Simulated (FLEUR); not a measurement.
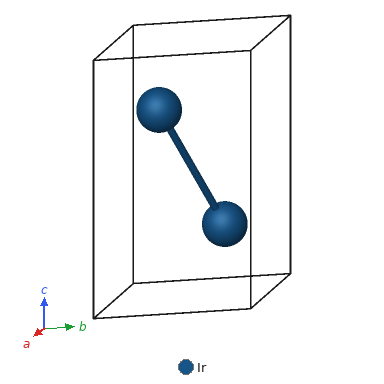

System: Ir, space group P6_3/mmc (No. 194). The picture shows the conventional cell.

Starting cell:
```
Ir
1.0
     2.75138    0.00000    0.00000
    -1.37569    2.38276    0.00000
     0.00000    0.00000    4.46229
Ir
2
Cartesian
  0.0000 1.5885 1.1156
  1.3757 0.7943 3.3467
```

Computed with FLEUR MaX-R8.1 (later development tree): all-electron LAPW DFT, no spin polarisation; energies at scaled volumes of the given cell, shape and fractions fixed, counted from the fit's minimum, third-order Birch-Murnaghan fit. Level: SCAN.

- k mesh: 11×11×6
- occupations: Fermi–Dirac
- smearing width: 0.05 eV
- potentials: all electron
- program settings: basis FLAPW, kmax 4.22 1/bohr

What does the calculation give for the energy against volume? The volume takes the values 13.75, 14.04, 14.63, 15.21, 15.50 Å³/atom.

A third-order Birch–Murnaghan fit gives V0 = 13.94 Å³/atom, B0 = 406 GPa and B′ = 5.2. The energy is 4 meV/atom at volume 13.75 Å³/atom and 178 meV/atom at 15.50 Å³/atom; the lowest computed point is at volume 14.04 Å³/atom (1 meV/atom).

| volume (Å³/atom) | energy (meV/atom) |
| --- | --- |
| 13.75 | 4 |
| 14.04 | 1 |
| 14.63 | 38 |
| 15.21 | 122 |
| 15.50 | 178 |

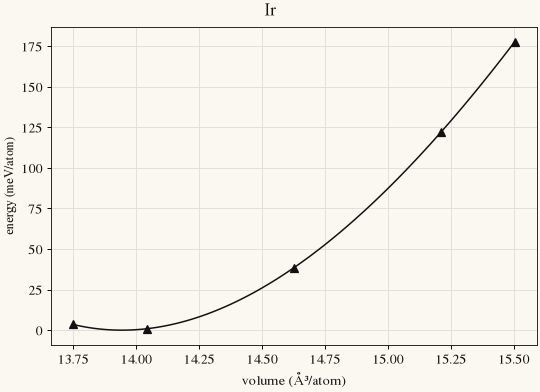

Caveats: the atomic fractions, and in a volume scan the shape, are frozen while scaling, which makes layered, chain and framework solids too stiff.
